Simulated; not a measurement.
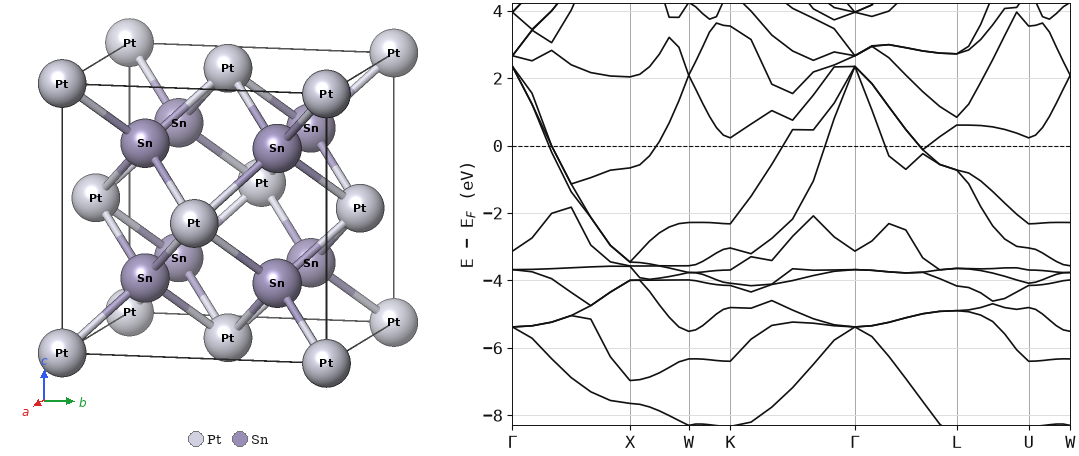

Band structure, beside the structure. Energies are counted from the Fermi level. The path runs straight from each named point to the next. The path has few k points, so lines between them are rough.

System: fluorite-type PtSn2, space group Fm-3m (No. 225), 3 atoms in the primitive cell.

Space group Fm-3m (No. 225). a = 6.425 Å, b = 6.425 Å, c = 6.425 Å, α = 90.00°, β = 90.00°, γ = 90.00°
```json
{"atom": "Pt", "site": "4a", "symmetry": "m-3m", "x": "0.0000", "y": "0.0000", "z": "0.0000"}
{"atom": "Sn", "site": "8c", "symmetry": "-43m", "x": "0.2500", "y": "0.2500", "z": "0.7500"}
```

Method: LDA, all-electron LAPW, no spin polarisation, no spin-orbit coupling, 7×7×7 k mesh, Fermi-Dirac smearing of 0.05 eV.

Does this material conduct, going by its bands?

Answer. A metal: bands cross the Fermi level along this path.

Spin-orbit coupling is left out, which matters for Pt and Sn. Bands are joined in order of energy, so crossings between the computed points show as kinks or gaps.

The LDA band structure behind this (3 atoms in its input) took 15 s of wall time on 2 threads of Arm Neoverse V1, with a peak memory of 0.36 GiB. Launch command: `dft run input.yaml --threads 2 --pin off --max-ram 8192MiB --backend cpu --events-out ev --progress --plain --runs-dir out`. The host was shared with other jobs. The program was a development build.
